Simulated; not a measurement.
PbO: several calculations on one system

**1. Relaxation**

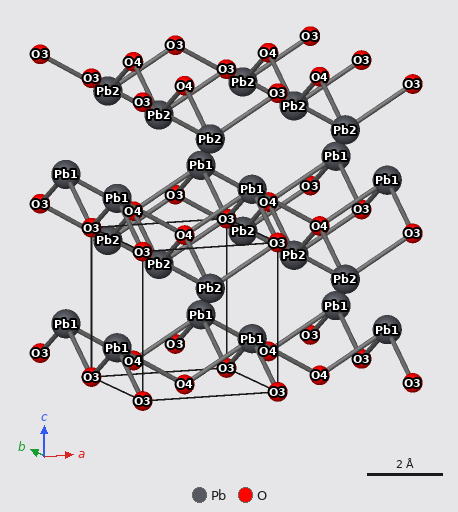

Starting structure of a crystal of PbO (set up in P4/nmm). The picture is a ball-and-stick view of the cell of the calculation, repeated 2 × 2 × 2 with one cell outlined, seen slightly off an axis.

Case: relaxed at 15 GPa.

Computed with DFT PBE+D3(BJ), scalar-relativistic, plane waves, PAW.

The input:
```yaml
crystal:
  lattice:
    - [3.893120219, 0.0, 0.0]
    - [0.0, 3.893120219, 0.0]
    - [0.0, 0.0, 4.0918970136]
  atoms:
    - { symbol: Pb, position: [0.0, 0.5, 0.2761046295] }
    - { symbol: Pb, position: [0.5, 0.0, 0.7238953705] }
    - { symbol: O, position: [0.0, 0.0, 0.0] }
    - { symbol: O, position: [0.5, 0.5, 0.0] }
basis:
  ecutwfc: 420
kpoints:
  mp_grid: { grid: [8, 8, 8] }
hamiltonian:
  xc: pbe
  dispersion: d3bj
scf:
  occupations: { method: gaussian, width: 0.02 }
output:
  forces: true
  stress: true
  eigenvalues: true
relax:
  adjacent_minimum: "off"
  f_tol: 0.008
  max_steps: 50
  cell: { stress_tol: 0.08, p_target: 15.0 }
```

Launched with:
```bash
dft run input.yaml --threads 1 --pin off --max-ram 2560MiB --backend cpu --events-out ev --progress --plain --runs-dir out
```

**What does the optimiser find from here?**

The largest moves relative to the cell, 0.070 Å, are those of Pb1 and Pb2. Pb1 goes along +c. O stays in place. Cell: a = b 3.893 → 4.006 Å (+2.9 %), c 4.092 → 3.849 Å (−5.9 %). Volume −0.4 %. Some distances before and after: Pb1–O3 2.251 → 2.301 Å. The space group stays P4/nmm (No. 129). Over 7 accepted moves (10 points after the start) the energy falls by 14.0 meV per atom. With the target pressure of 15 GPa, the enthalpy E + pV changes by −19.5 meV per atom. The largest force component goes from 0.97 to 0.00016 eV/Å. Pressure: 19.70 GPa at the start and 15.00 GPa at the end. The line search rejected the trial step at point 1 of the run, counted from 0. The SCF was repeated twice at an unchanged geometry on a basis and grid sized afresh for the cell, which shifted the energy by 0.8 meV per atom at most.

The end point in the same view:

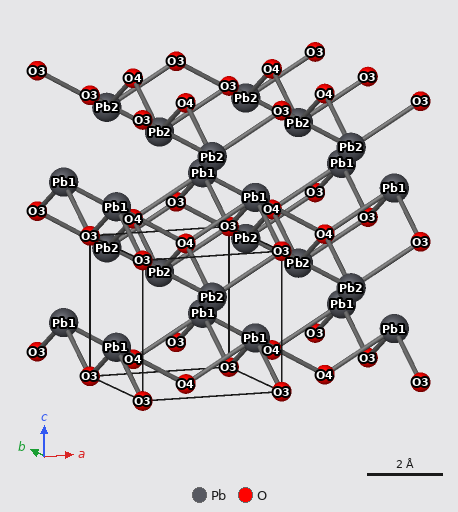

**2. Relaxation**

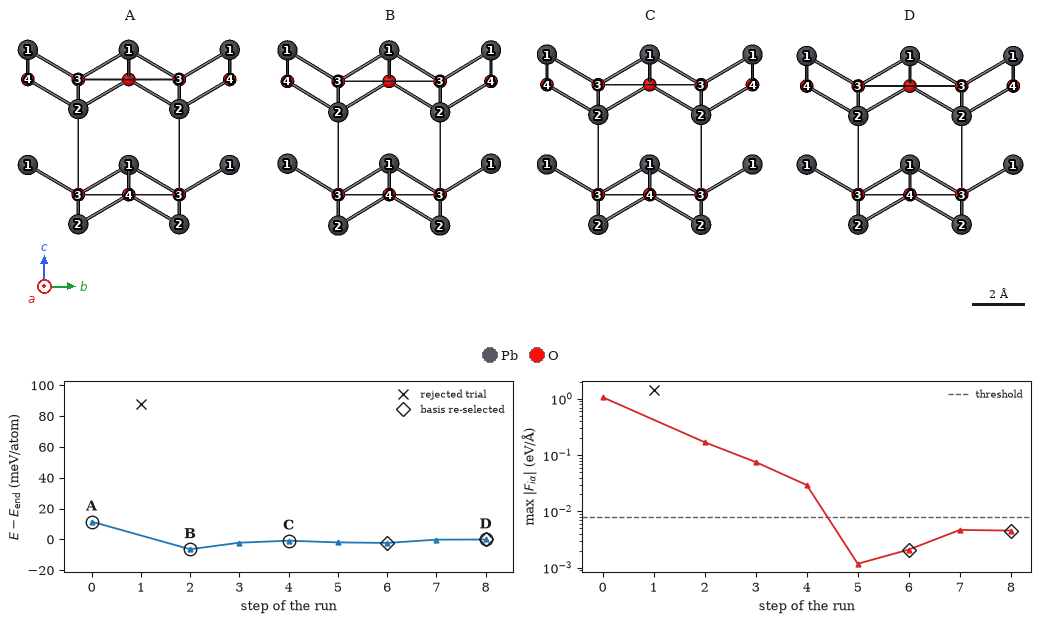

Frames of a relaxation of solid PbO (set up in P4/nmm), marked on the history of the run. Style: ball-and-stick. Shown: the cell of the calculation, along the a axis.

Case: relaxed at 8 GPa.

Method: DFT PBE+D3(BJ), scalar-relativistic, plane waves, PAW. Set-up: plane-wave cutoff 420 eV; k-point mesh 8 × 8 × 6; occupations gaussian; smearing width 0.02 eV; target pressure 8 GPa; no spin polarisation; cell and atoms relaxed; force threshold 0.008 eV/Å; at most 50 steps.

**What happens along the run?**

The largest moves relative to the cell, 0.079 Å, are those of Pb1 and Pb2. Pb1 goes along +c. O stays in place. The drawn cell changes as follows: a = b 3.906 → 3.998 Å (+2.4 %), c 4.456 → 4.202 Å (−5.7 %); the volume changes by −1.2 %. Near-neighbour distances that change, for instance: Pb1–O3 2.265 → 2.311 Å. The space group stays P4/nmm (No. 129). Over 5 accepted moves (8 points after the start) the energy falls by 11.6 meV per atom. With the target pressure of 8 GPa, the enthalpy E + pV changes by −21.8 meV per atom. Largest force component: 1.1 eV/Å at the start, 0.0046 eV/Å at the end. The pressure goes from 12.29 to 8.03 GPa. The line search rejected the trial step at point 1 of the run, counted from 0. At 2 points the geometry stayed and the basis and grid were re-selected for the new cell (energy shift of 0.4 meV per atom at most each time). From step 0 to 2: Pb atoms move most (0.07 Å), energy −17.9 meV per atom. From step 2 to 4: volume −1.0 %, energy +5.5 meV per atom. From step 4 to 8: volume −0.2 %, energy +0.8 meV per atom.

```csv
step,"E − E(0), meV/atom","largest force component, eV/Å","pressure, GPa","volume, Å³/atom",note
0,0.00,1.0710,12.29,16.999,
1,76.27,1.4607,10.08,15.967,rejected
2,-17.94,0.1699,7.72,16.998,
3,-13.69,0.0754,8.32,16.878,
4,-12.39,0.0295,8.36,16.822,
5,-13.48,0.0012,8.01,16.843,
6,-13.84,0.0021,8.02,16.843,"same geometry, new basis"
7,-11.72,0.0047,8.04,16.796,
8,-11.61,0.0046,8.03,16.796,"same geometry, new basis"
```

**3. A change**

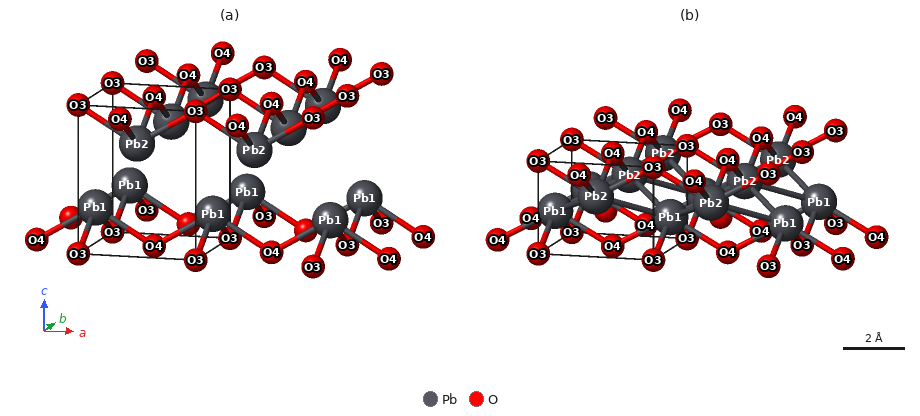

Left: crystalline PbO (set up in P4/nmm). Right: the same structure after one change, at the same scale. The picture is a ball-and-stick view of the cell of the calculation, repeated 2 × 2 × 1 with one cell outlined, seen slightly off an axis.

Method: DFT PBE+D3(BJ), scalar-relativistic, plane waves, PAW. Set-up: plane-wave cutoff 420 eV; occupations gaussian; no spin polarisation. The k-mesh is chosen for each cell (8×8×6, 12×12×12). Smearing widths differ between the runs.

The crystal is put under a hydrostatic pressure of 60 GPa. Cell and atoms are relaxed at that pressure.

### How do the computed properties respond?

The energy rises by 825 meV per atom. (The two runs use different k-meshes.) The pressure goes from 0.0 to 60.0 GPa. The drawn cell changes as follows: a = b 4.034 → 3.956 Å (−1.9 %), c 4.995 → 3.113 Å (−37.7 %); the volume changes by −40.1 %. The largest moves relative to the cell, 0.34 Å, are those of Pb1 and Pb2. Pb1 goes along +c. O stays in place. Among the bonded contacts that change: Pb–Pb 3.873 → 2.955 Å, O–Pb 2.341 → 2.254 Å. The space group stays P4/nmm (No. 129).

Time and hardware: 4 of the runs behind this (inputs of 4 atoms) took 33 s to 2.5 min of wall time each, on one thread of Intel Xeon 6975P-C (Granite Rapids) or Intel Xeon Platinum 8275CL (Skylake/Cascade Lake). For example: PBE+D3(BJ) cell relaxation, 33 s. The hosts were shared, and the program was a development build.
